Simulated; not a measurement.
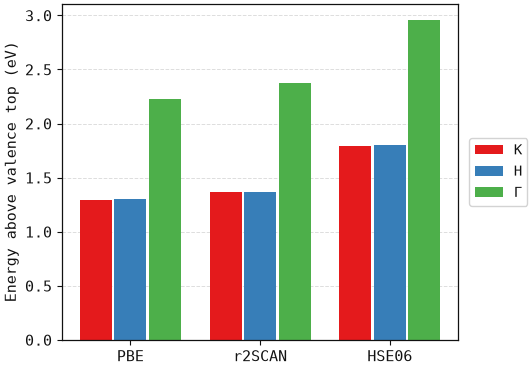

Lowest conduction level at each named k point, counted from the valence-band top at Γ, by several methods on one cell of MoS$_{2}$, space group Cmcm, 6 atoms in the primitive cell, relaxed with r2SCAN+rVV10, then under −2.74 % uniaxial x strain; a = 3.09 Å, b = 3.15 Å, c = 12.44 Å, α = 90.00°, β = 90.00°, γ = 119.32°. All runs are without spin-orbit coupling and carry no moments. Points keep the names that they have in the unstrained cell. The names follow the standardised cell of this lattice; in reduced coordinates of the cell that was run, K is (0.333, 0.333, 0) and H is (0.333, 0.333, 0.5). The cell is at 5 GPa in PBE. The smallest gap lies off these points.

Does HSE06 shift these levels rigidly from PBE?

The shifts are +0.50 eV at K, +0.50 eV at H and +0.73 eV at Γ, and at points that aren't plotted +0.73 eV (A), +0.67 eV (M) and +0.66 eV (L): over the named points that both runs hold, a spread of 0.23 eV on a mean of 0.63 eV, so one shift doesn't describe them.

How do the methods rank at K?

From low to high: PBE 1.29, r2SCAN 1.37, HSE06 1.79 eV.

```csv
method,program,K (eV),H (eV),Γ (eV)
PBE,unnamed code,1.29,1.30,2.23
r2SCAN,unnamed code,1.37,1.37,2.37
HSE06,unnamed code,1.79,1.80,2.96
```

Settings. PBE: built-in PAW set, 12×12×2 k mesh, 420 eV cutoff, Fermi-Dirac smearing of 0.02 eV. r2SCAN: built-in PAW set, 12×12×2 k mesh, 500 eV cutoff, fixed occupations. HSE06: built-in PAW set, 6×6×2 k mesh, 420 eV cutoff, fixed occupations.

Spin-orbit coupling is left out, which matters for Mo. LDA, GGA and most meta-GGA functionals understate gaps. r2SCAN and HSE06: the PAW data sets were made with another functional. HSE06: the k mesh is thin for exact exchange. Over all k points computed the smallest gap is 0.94 eV in PBE, 1.05 eV in r2SCAN and 1.51 eV in HSE06, from the valence top at Γ to the conduction bottom at a point off the named ones. The names follow the standardised cell of this lattice; in reduced coordinates of the cell that was run, A is (0, 0, 0.5), M is (0.5, 0, 0) and L is (0.5, 0, 0.5).

Wall-clock times with 6 atoms in the input: PBE single point, 5.5 s; r2SCAN single point, 11 s; HSE06 single point, 66 s. They ran on 4 threads of Arm Neoverse V1. Launch command: `dft run input.yaml --threads 4 --pin off --max-ram 4608MiB --backend cpu --events-out ev --progress --plain --runs-dir out`. This isn't a like-for-like benchmark. The hosts were shared with other jobs. The program was a development build.
